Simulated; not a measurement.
# Calculations on SnSe

**1. Relaxation**

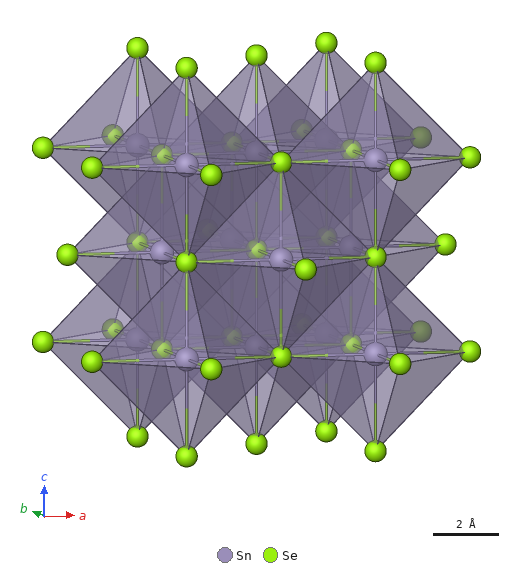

Starting structure of solid SnSe (set up in Fm-3m). A polyhedral model of the conventional cell (4 times the calculation's cell), seen slightly off an axis. Lengths and directions refer to the drawn axes.

Method: DFT PBE, scalar-relativistic, plane waves, PAW.

The input:
```yaml
crystal:
  lattice:
    - [0.0, 3.01, 3.01]
    - [3.01, 0.0, 3.01]
    - [3.01, 3.01, 0.0]
  atoms:
    - { symbol: Sn, position: [0.0, 0.0, 0.0] }
    - { symbol: Se, position: [0.5, 0.5, 0.5] }
basis:
  ecutwfc: 420
kpoints:
  mp_grid: { grid: [10, 10, 10] }
hamiltonian:
  xc: pbe
scf:
  occupations: { method: gaussian, width: 0.02 }
output:
  forces: true
  stress: true
  eigenvalues: true
relax:
  adjacent_minimum: "off"
  f_tol: 0.005
  max_steps: 80
  cell: { stress_tol: 0.05 }
```

Launched with:
```bash
dft run input.yaml --threads 1 --pin off --max-ram 2560MiB --backend cpu --events-out ev --progress --plain --runs-dir out
```

Where does the relaxation end?

Answer. No atom moves by more than 0.005 Å relative to the cell. The drawn cell changes as follows: a = b = c 6.020 → 6.062 Å (+0.7 %); the volume changes by +2.1 %. Among the contacts that change: Sn1–Se2 3.010 → 3.031 Å. The space group stays Fm-3m (No. 225). Over 2 accepted moves (3 points after the start) the energy falls by 3.6 meV per cell of the calculation. All forces vanish by symmetry, so only the cell relaxes. The pressure goes from 1.03 to −0.01 GPa. The SCF was repeated once at an unchanged geometry on a basis and grid sized afresh for the cell, which shifted the energy by 0.2 meV per cell of the calculation at most.

**2. Relaxation**

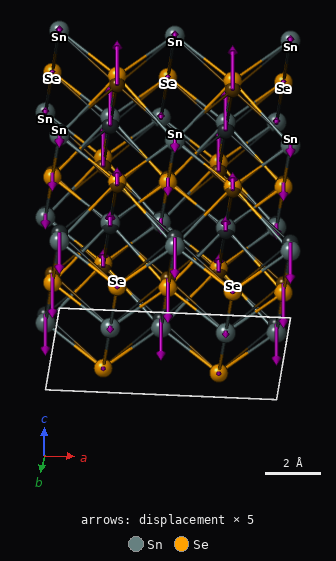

A relaxation of a slab of composition SnSe (cut from the Fm-3m phase). The starting structure is drawn faded, the final one solid; purple arrows show the displacements, magnified 5 times.

The picture is a ball-and-stick view of the 2 × 1 repeat of the cell, outlined in the plane, without the vacuum, seen from a free direction.

Case: (1 1 0) slab, atoms relaxed. The slab is the (1 1 0) face of SnSe.

These are results of an electronic-structure code, DFT PBE, scalar-relativistic, plane waves, PAW, not measurements.

Input file:
```yaml
crystal:
  lattice:
    - [4.286213786, 0.0, 0.0]
    - [0.0, 6.0616216674, 0.0]
    - [0.0, 0.0, 25.715534465]
  atoms:
    - { symbol: Sn, position: [0.5, 0.5, 0.2916525033] }
    - { symbol: Se, position: [0.5, 0.0, 0.2916525033] }
    - { symbol: Sn, position: [0.0, 0.0, 0.374991502] }
    - { symbol: Se, position: [0.0, 0.5, 0.374991502] }
    - { symbol: Sn, position: [0.5, 0.5, 0.4583305007] }
    - { symbol: Se, position: [0.5, 0.0, 0.4583305007] }
    - { symbol: Sn, position: [0.0, 0.0, 0.5416694993] }
    - { symbol: Se, position: [0.0, 0.5, 0.5416694993] }
    - { symbol: Sn, position: [0.5, 0.5, 0.625008498] }
    - { symbol: Se, position: [0.5, 0.0, 0.625008498] }
    - { symbol: Sn, position: [0.0, 0.0, 0.7083474967] }
    - { symbol: Se, position: [0.0, 0.5, 0.7083474967] }
basis:
  ecutwfc: 420
kpoints:
  mp_grid: { grid: [8, 6, 1] }
hamiltonian:
  xc: pbe
scf:
  occupations: { method: gaussian, width: 0.05 }
output:
  forces: true
  eigenvalues: true
relax:
  adjacent_minimum: "off"
  f_tol: 0.02
  max_steps: 60
efield:
  axis: 3
  dipole_correction: true
  ramp_width: 0.04
```

Launched with:
```bash
dft run input.yaml --threads 1 --pin off --max-ram 2560MiB --backend cpu --events-out ev --progress --plain --runs-dir out
```

Q: Describe the change and its energy.

A: The largest moves relative to the structure's centre, 0.38 Å, are those of Se4 and Se10. Se10 goes along the normal (+c). By element the largest moves are Se 0.38 Å, Sn 0.35 Å. The lattice vectors keep their values. Among the contacts that change: Se4–Sn5 3.031 → 3.416 Å, Se8–Sn9 3.031 → 3.411 Å, Se10–Sn11 3.031 → 2.812 Å, Se6–Sn7 3.031 → 2.833 Å. Among the angles between lasting bonds that change: Sn1–Se4–Sn1 90.0° → 99.3°, Se2–Sn3–Se2 90.0° → 99.2°, Se8–Sn5–Se8 90.0° → 98.3°. After 5 geometry steps the energy has fallen by 0.796 eV per cell of the calculation. Largest force component: 0.94 eV/Å at the start, 0.013 eV/Å at the end. The run took 17 min on 1 thread of Arm Neoverse V2 (shared host), peak memory 1.4 GiB.

**3. A change**

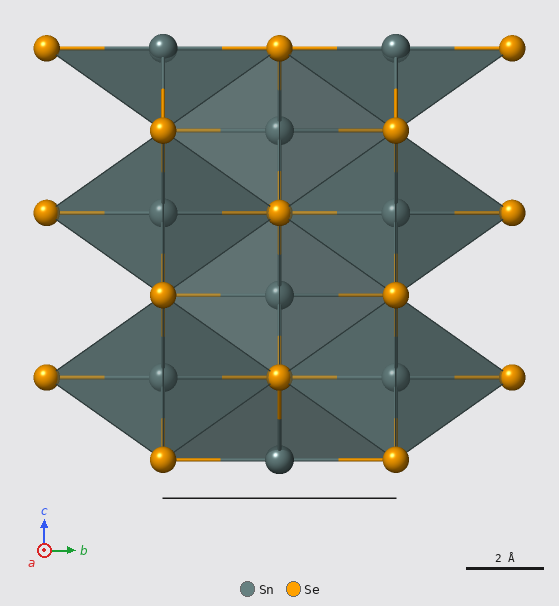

This is a (1 1 0) slab of SnSe as cut from the relaxed bulk. The picture is a polyhedral view of the 2 × 1 repeat of the cell, outlined in the plane, without the vacuum, seen along the a axis.

Theory: DFT PBE, scalar-relativistic, plane waves, PAW. (plane-wave cutoff 420 eV; occupations gaussian; no spin polarisation) The k-mesh is chosen for each cell (10×10×10, 8×6×1). Smearing widths differ between the runs.

Now this is done to it. The atoms of the slab are relaxed at the bulk's in-plane cell.

### What does the calculation give for the changed structure?

The surface energy (mean of the two faces) falls from 0.44 to 0.19 J/m². The top spacing, between the SnSe and SnSe planes, goes from 2.14 to 1.82 Å (−15.0 %), the bottom one (SnSe to SnSe) from 2.14 to 1.82 Å (−15.0 %). The lattice vectors keep their values. The largest moves relative to the structure's centre, 0.38 Å, are those of Se atoms. By element the largest moves are Se 0.38 Å, Sn 0.35 Å. Among the bonded contacts that change: Se–Sn 3.031 → 2.812 to 3.416 Å.

Drawn alike, the variant:

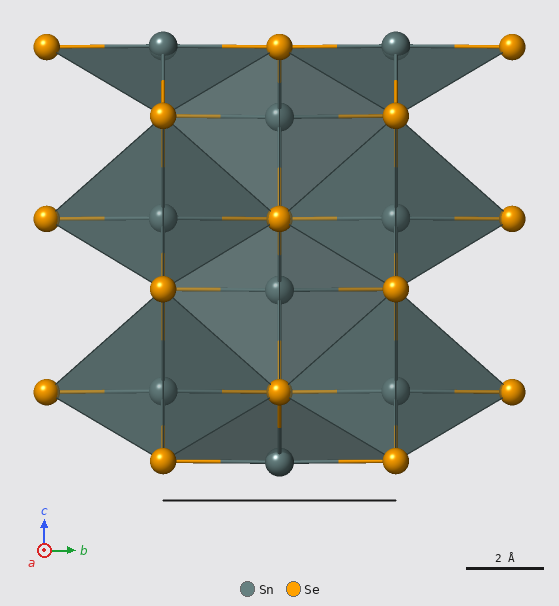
